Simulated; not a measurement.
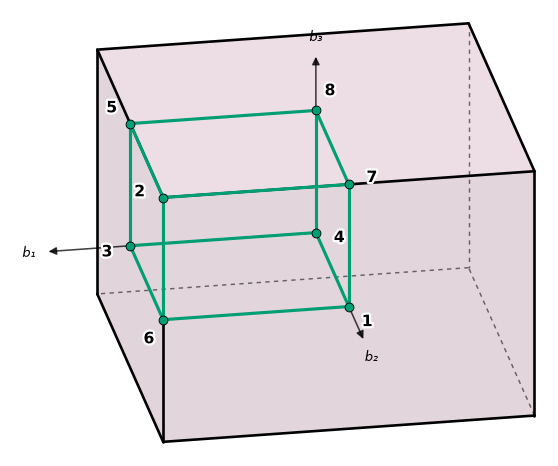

For SiGe, the geometry relaxed with DFT PBE, scalar-relativistic, plane waves, PAW: the first Brillouin zone of a primitive orthorhombic lattice (oP; extended symbol oP1) is drawn with its special points numbered. Geometry calculated from the standardised cell; symmetry tolerance 0.002 Å.

a = 3.958 Å, b = 3.963 Å, c = 5.604 Å, α = 90.00°, β = 90.00°, γ = 90.00°.

Labels and path follow the convention of Hinuma et al. (2017), as computed by seekpath; the arrows show the directions of the reciprocal primitive vectors b₁, b₂, b₃, in which coordinates are given.

**Which special point is each number?**

```tsv
no.	label	coordinates
1	Y	(0, 1/2, 0)
2	R	(1/2, 1/2, 1/2)
3	X	(1/2, 0, 0)
4	Γ	(0, 0, 0)
5	U	(1/2, 0, 1/2)
6	S	(1/2, 1/2, 0)
7	T	(0, 1/2, 1/2)
8	Z	(0, 0, 1/2)
```

The PBE cell relaxation behind this (8 atoms in its input) took 44 s of wall time on one thread of AMD EPYC 9R45 (Zen 5), with a peak memory of 0.63 GiB. The host was shared with other jobs. The program was a development build.
